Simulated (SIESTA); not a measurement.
# Al2Cu: 7 runs along one coordinate

System: Al2Cu (I4/mmm, 3 atoms in the cell).
Method: Kohn-Sham DFT of a periodic cell, PBEsol, PseudoDojo 0.4 standard, converted to PSML, no spin polarisation (SIESTA 5.4.2).

The 7 runs differ only in the geometry, by an even scaling of the cell at fixed fractional positions. The structure derives from a Materials Project entry.

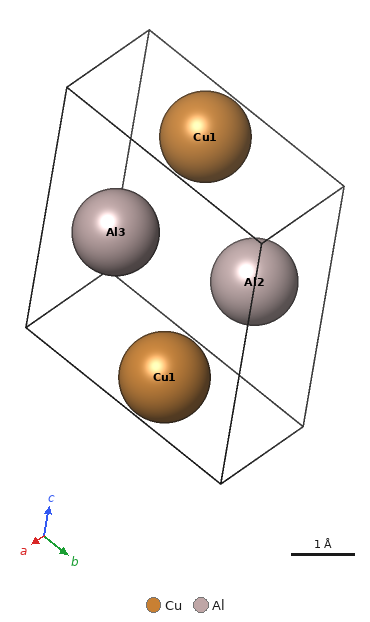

Figure 1. The structure of run 4 (spheres-only view of the cell of the calculation, seen slightly off an axis; atoms are numbered from 1 in the order of the input). An atom can appear more than once, as a periodic image.

### Input of run 4
```
SystemName                      Al2Cu
SystemLabel                     Al2Cu
NumberOfSpecies                 2
NumberOfAtoms                   3
%block ChemicalSpeciesLabel
  1  29 Cu
  2  13 Al
%endblock ChemicalSpeciesLabel

LatticeConstant                 1.0 Ang
%block LatticeVectors
    -2.0303375000     2.0303375000     2.8510940000
     2.0303375000    -2.0303375000     2.8510940000
     2.0303375000     2.0303375000    -2.8510940000
%endblock LatticeVectors
AtomicCoordinatesFormat         Fractional
%block AtomicCoordinatesAndAtomicSpecies
     0.5000000000     0.5000000000     0.0000000000  1  Cu
     0.2500000000     0.7500000000     0.5000000000  2  Al
     0.7500000000     0.2500000000     0.5000000000  2  Al
%endblock AtomicCoordinatesAndAtomicSpecies

%block kgrid.MonkhorstPack
    9   0   0  0.0
    0   9   0  0.0
    0   0   9  0.0
%endblock kgrid.MonkhorstPack
XC.Functional                   GGA
XC.Authors                      PBEsol
PAO.BasisSize                   DZP
PAO.EnergyShift                 0.003 Ry
Mesh.Cutoff                     800 Ry
OccupationFunction              FD
ElectronicTemperature           0.05 eV
MaxSCFIterations                120
SCF.MustConverge                false
SCF.Mixer.Method                Pulay
SCF.Mixer.Weight                0.25
SCF.Mixer.History               8
SCF.DM.Tolerance                5.0e-05
SCF.H.Tolerance                 1.0e-03 eV
WriteForces                     true
Charge.Mulliken                 end
%block PAO.Basis
  Cu 5
  n=3 0 2
    2.374 0.000
  n=4 0 2
    7.224 0.000
  n=3 1 2
    2.662 0.000
  n=4 1 1
    7.224
  n=3 2 2
    4.908 0.000
%endblock PAO.Basis
```

Command:
```bash
siesta < Al2Cu.fdf > Al2Cu.out 2>&1
```

Run 5 differs from it as follows:
```diff
-    -2.0303375000     2.0303375000     2.8510940000
-     2.0303375000    -2.0303375000     2.8510940000
-     2.0303375000     2.0303375000    -2.8510940000
+    -2.0437838356     2.0437838356     2.8699759675
+     2.0437838356    -2.0437838356     2.8699759675
+     2.0437838356     2.0437838356    -2.8699759675
```

### Results, with one run withheld

```tsv
run	volume per atom (Å³)	free energy per atom, from the lowest run given (meV)	pressure (GPa)
1	14.730	18.93	7.18
2	15.044	7.73	4.41
3	15.357	1.57	1.94
4	15.671	0.00	−0.28
5	15.984	?	?
6	16.297	8.76	−4.04
7	16.611	18.26	−5.62
```

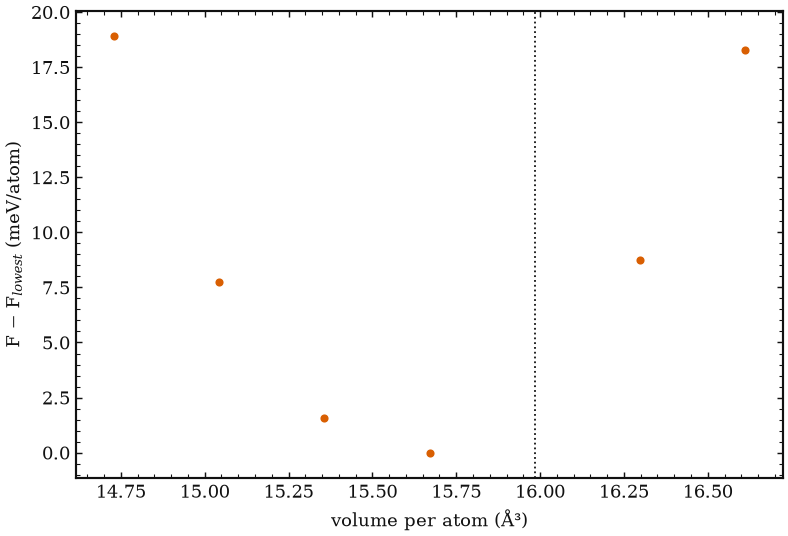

Figure 2. Free energy per atom of the runs given; the dotted line marks run 5.

Estimate the energy of run 5 from the others.

A cubic polynomial in V^(−2/3) (the Birch–Murnaghan form), fitted to the 6 runs given, misses them by at most 0.03 meV per atom. With x = V^(−2/3) − 0.16020 Å⁻², it reads F = −0.0011785 + 202.95 x + 4.5415e+05 x² + 5.1799e+05 x³ (meV per atom). At run 5 it gives 2.54 meV per atom, and the run itself gives 2.55. The slope of the fit gives a pressure −dF/dV of −2.27 GPa there, and the run prints −2.26 GPa. The fit has its minimum at 15.628 Å³ per atom, where V d²F/dV² gives 106 GPa. Cell shape and fractional positions are held, so this is the stiffness under even scaling; the relaxed bulk modulus wasn't computed.

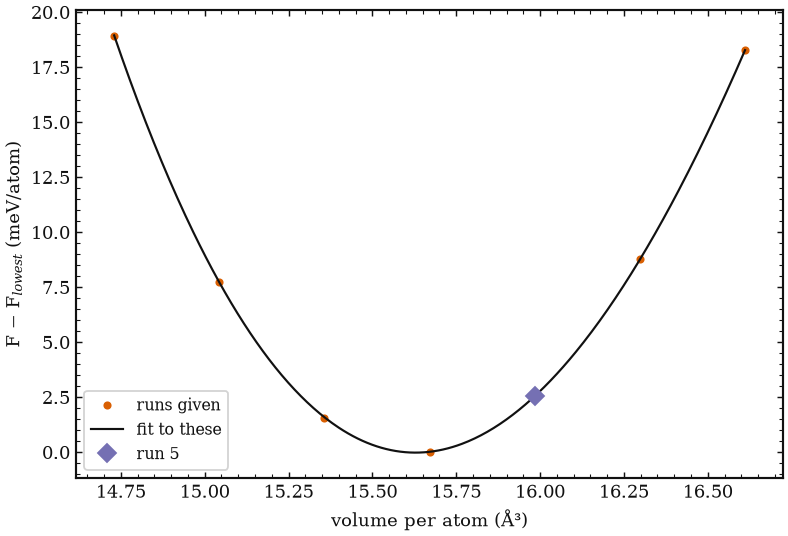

Figure 3. The fit and the withheld run.

### Some lines of the output (run 5)
```
[...]
outcell: Cell volume (Ang**3)        :     47.9522
stepf: Fermi-Dirac step function
siesta: Etot    =     -5188.731932
siesta: FreeEng =     -5188.759932
        iscf     Eharris(eV)        E_KS(eV)     FreeEng(eV)     dDmax    Ef(eV) dHmax(eV)
siesta: E_KS(eV) =            -5281.5425
siesta: E_KS - E_eggbox =     -5281.5425
siesta: Etot    =     -5281.542494
siesta: FreeEng =     -5281.555343
siesta:         Fermi =      -5.079554
siesta: Cell volume =         47.952160 Ang**3
    Orbital volume contribution        =           4.461417 eV
```

Notes: Points of doubt noted for this run: mulliken charges of long orbitals. With a small basis of atomic orbitals these values can differ much from converged plane-wave results.

Run times: 7 timed runs behind this (PBEsol single point; inputs of 3 atoms) took 2.6 to 3.3 min of wall time each (median 2.8 min), on one thread of Arm Neoverse V2. The hosts were shared, so the times are rough.
